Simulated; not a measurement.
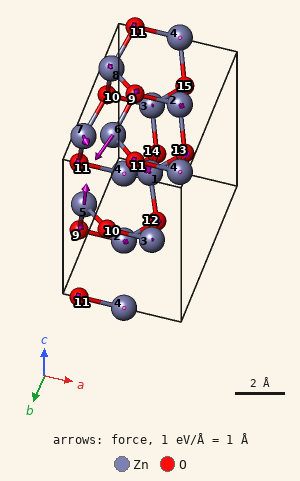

Starting geometry of a defect cell of composition Zn8O7 with the computed forces as purple arrows. The picture is a ball-and-stick view of the cell of the calculation (origin shifted), seen from a free direction.

Case: O vacancy (site b), charge +0, atoms relaxed at the host's cell.

The calculation used DFT PBE, scalar-relativistic, plane waves, PAW. (plane-wave cutoff 420 eV; k-point mesh 3 × 3 × 3; occupations gaussian; smearing width 0.01 eV; no spin polarisation; atoms relaxed in a fixed cell; force threshold 0.025 eV/Å; at most 45 steps)

### Is this structure relaxed? If not, where do the atoms go?

It isn't relaxed: the largest force vector, on Zn6, is 1.29 eV/Å. The final displacements follow the starting forces only in part (cosine between the two patterns 0.81). Zn1 moves most: 0.16 Å roughly along −a. By element the largest moves are Zn 0.16 Å, O 0.06 Å. The cell doesn't change. Some distances before and after: Zn6–O9 1.927 → 2.041 Å, Zn5–O9 1.950 → 2.039 Å, Zn6–O13 2.101 → 2.033 Å, Zn7–O10 1.989 → 2.039 Å. Among the angles between lasting bonds that change: Zn5–O10–Zn7 109.7° → 117.8°, O9–Zn5–O10 112.1° → 105.3°, O12–Zn1–O14 109.3° → 102.6°. The energy falls by 0.250 eV per cell of the calculation in 3 accepted moves (4 points after the start). The largest force component goes from 0.87 to 0.0059 eV/Å. 1 step only repeated the SCF at the same geometry.

Limits of the set-up: the periodic images lie only 5.3 Å apart, so the values are limited by the cell's size.

Time and hardware: the PBE relaxation behind this (15 atoms in its input) took 1.9 min of wall time on 4 threads of AMD EPYC (Zen 3), with a peak memory of 0.75 GiB. Launch command: `dft run input.yaml --threads 4 --pin off --max-ram 8192MiB --backend cpu --events-out ev --progress --plain --runs-dir out`. The machine was shared with other jobs. The program was a development build.
